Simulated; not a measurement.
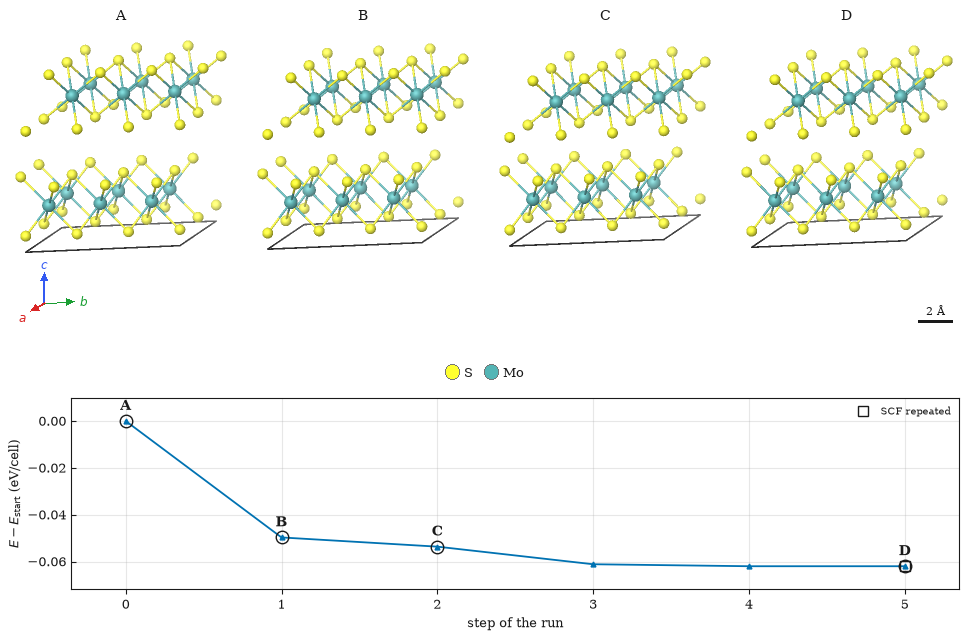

Frames of a constrained relaxation of a slab of composition MoS$_{2}$, marked on the history of the run. Style: ball-and-stick. Shown: the 2 × 3 repeat of the cell, outlined in the plane, without the vacuum, slightly off an axis.

Case: bilayer, upper layer turned by 180 degrees and shifted by (0, 0).

Computed with DFT PBE+D3(BJ), scalar-relativistic, plane waves, PAW.

Input
```yaml
crystal:
  lattice:
    - [3.1356825285, 0.0, 0.0]
    - [-1.5678412643, 2.7155807279, 0.0]
    - [0.0, 0.0, 45.4667540098]
  atoms:
    - { symbol: S, position: [0.0, 0.0, 0.3929616022] }
    - { symbol: Mo, position: [0.6666666667, 0.3333333333, 0.4283356747] }
    - { symbol: S, position: [0.3333333333, 0.6666666667, 0.4637097471] }
    - { symbol: S, position: [0.0, 0.0, 0.5362902529] }
    - { symbol: Mo, position: [0.3333333333, 0.6666666667, 0.5716643253] }
    - { symbol: S, position: [0.6666666667, 0.3333333333, 0.6070383978] }
  periodic: [true, true, false]
basis:
  ecutwfc: 420
kpoints:
  mp_grid: { grid: [18, 18, 1] }
  band_path:
    path:
      - [0, 0, 0]
      - [0.5, 0, 0]
      - [0.3333333333333, 0.3333333333333, 0]
      - [0, 0, 0]
    npoints: 8
hamiltonian:
  xc: pbe
  dispersion: d3bj
scf:
  occupations: { method: gaussian, width: 0.1 }
output:
  forces: true
  stress: true
  eigenvalues: true
  write_density: true
  write_potential: true
  elf: true
  volumetric_format: npy
relax:
  adjacent_minimum: "off"
  f_tol: 0.01
  max_steps: 50
  constraints: [{ sites: [0, 3], fix: xy }]
```

Launched with:
```bash
dft run input.yaml --threads 2 --pin off --max-ram 5120MiB --backend cpu --events-out ev --progress --plain --runs-dir out
```

Question: Describe the path.

Answer: After 4 accepted moves (5 points after the start) the energy has fallen by 62.0 meV per cell of the calculation. Largest force component: 0.092 eV/Å at the start, 0.008 eV/Å at the end. 1 step only repeated the SCF at the same geometry. The largest moves relative to the structure's centre, 0.31 Å, are those of S1, Mo2, Mo5 and S6. S1 goes along the normal (+c). Largest moves by element: S 0.31 Å, Mo 0.31 Å. The cell stays as it was. Among the contacts that change: S4–Mo5 2.422 → 2.415 Å, Mo2–S3 2.422 → 2.416 Å. Cost: 3.3 min on 2 threads of Arm Neoverse V1 (shared host), peak memory 0.78 GiB. From step 0 to 1: S and Mo atoms move most (0.19 Å), energy −49.7 meV per cell of the calculation. From step 1 to 2: S and Mo atoms move most (0.19 Å), energy −3.9 meV per cell of the calculation. From step 2 to 5: S and Mo atoms move most (0.07 Å), energy −8.4 meV per cell of the calculation.

```
step  E − E(0), meV/atom  largest force component, eV/Å                         note
   0                0.00                         0.0923                             
   1               -8.29                         0.0865                             
   2               -8.94                         0.1381                             
   3              -10.19                         0.0913                             
   4              -10.34                         0.0079                             
   5              -10.34                         0.0080  same geometry, SCF repeated
```
